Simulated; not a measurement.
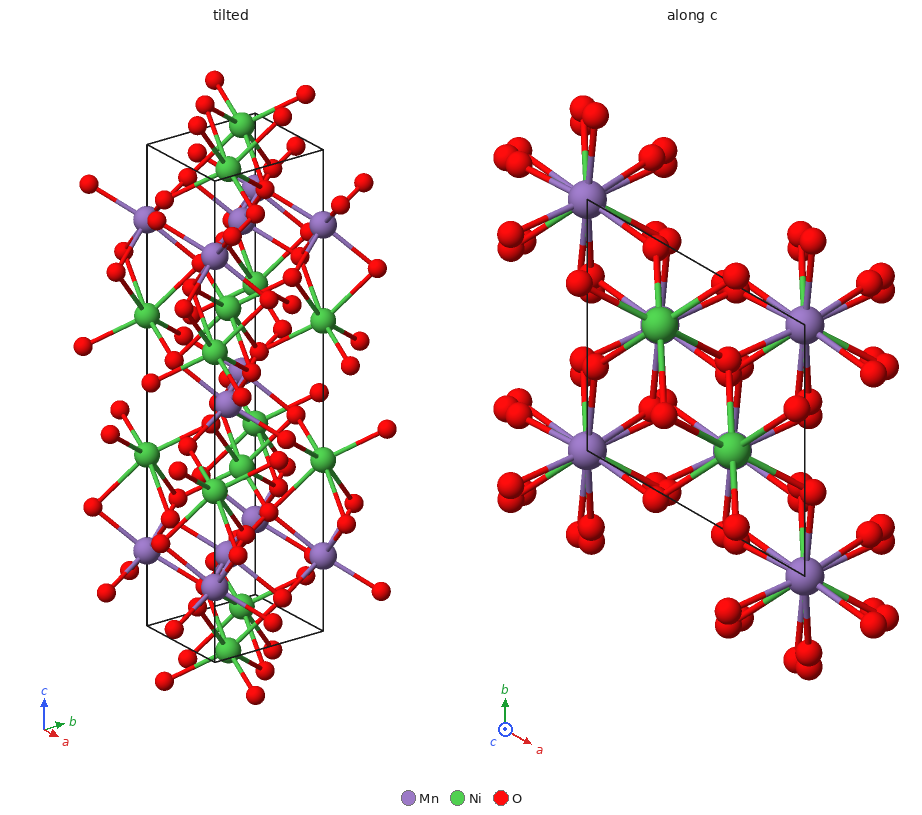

Ball-and-stick drawing of the structure, looking slightly off an axis and along the c axis. The conventional unit cell is outlined; an atom on or near a face, edge or corner is repeated at each equivalent position. A few atoms beyond the faces are included. Cell: a = 4.923 Å, b = 4.923 Å, c = 13.682 Å, α = 90.00°, β = 90.00°, γ = 120.00°.

The stoichiometry is MnNiO3. The structure has R-3 (No. 148) symmetry and a rhombohedral (trigonal R) lattice. With Z = 6, the cell contains 6 Mn, 6 Ni, 18 O. Mn is linked to six O in a distorted octahedral arrangement at about 1.9 Å. Around each Ni lie six O in a distorted octahedral arrangement at about 2.0 to 2.1 Å. O is linked to two Mn and two Ni (about 1.9 Å to Mn, 2.0 to 2.1 Å to Ni). Some metal-metal contacts may not be counted. The bonds build a three-dimensional framework.

The starting point was a structure listed in the Materials Project. It was relaxed at fixed volume with DFT r2SCAN, scalar-relativistic, plane waves, PAW.

At this level of theory the run's own cell isn't at rest (stretched, at -6 GPa), so its distances can differ from those at equilibrium, the more so the softer the solid.

Cost: the r2SCAN fixed-volume relaxation behind this (10 atoms in its input) took 5.5 min of wall time on 2 threads of Intel Xeon at 2.7 GHz, with a peak memory of 1.1 GiB. The command was `dft run input.yaml --threads 2 --pin off --max-ram 5120MiB --backend cpu --events-out ev --progress --plain --runs-dir out`. The host was shared with other jobs. The program was a development build.
